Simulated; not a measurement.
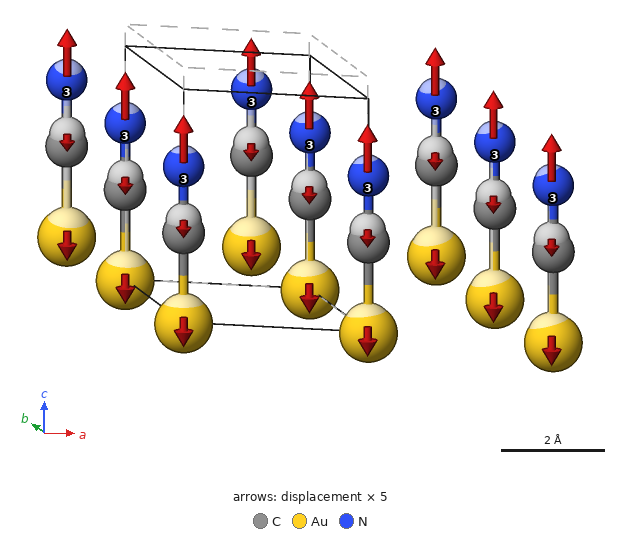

A symmetric starting cell of AuCN, drawn pale, and a changed version of it, drawn solid. The red arrows show how the atoms are displaced (without the part that the change of the cell carries along), magnified 5 times. Besides, the cell is strained by −8.6 % along c and +0.4 % across it (volume −7.8 %). The picture is a ball-and-stick view of the cell of the calculation, repeated 2 × 2 × 1 with one cell outlined, seen slightly off an axis.

Method: DFT PBE, scalar-relativistic, plane waves, PAW. Settings: plane-wave cutoff 420 eV; k-point mesh 9 × 9 × 6; occupations gaussian; smearing width 0.02 eV; no spin polarisation.

### Describe the displacements and the computed response.

Atoms are displaced by up to 0.19 Å (root mean square over those that move 0.14 Å) relative to the cell: Au 0.12 Å along −c, C 0.07 Å along −c, N 0.19 Å along +c. No relaxation follows. The starting cell wasn't computed here and needn't be at equilibrium, so pressure and forces aren't due to the change alone. The pressure is 38.1 GPa (not all of it need come from the change, since the unchanged cell can be under pressure at this level too). The principal stresses (compression positive) are 110.0 GPa along c and 2.2 GPa across it. The largest force is 35 eV/Å, on the N atom, along −c. The forces point straight back along the displacements (cosine −1.00). Some distances before and after: Au–N 2.002 → 1.519 Å, C–N 1.167 → 1.331 Å, Au–C 1.944 → 1.826 Å. The space group stays P6mm (No. 183).

Timing: the PBE single point behind this (3 atoms in its input) took 11 s (wall time) on one thread (processor not recorded). Launch command: `dft run input.yaml --threads 1 --pin off --max-ram 1331MiB --backend cpu --events-out ev --progress --plain --runs-dir out`. The program was a development build.
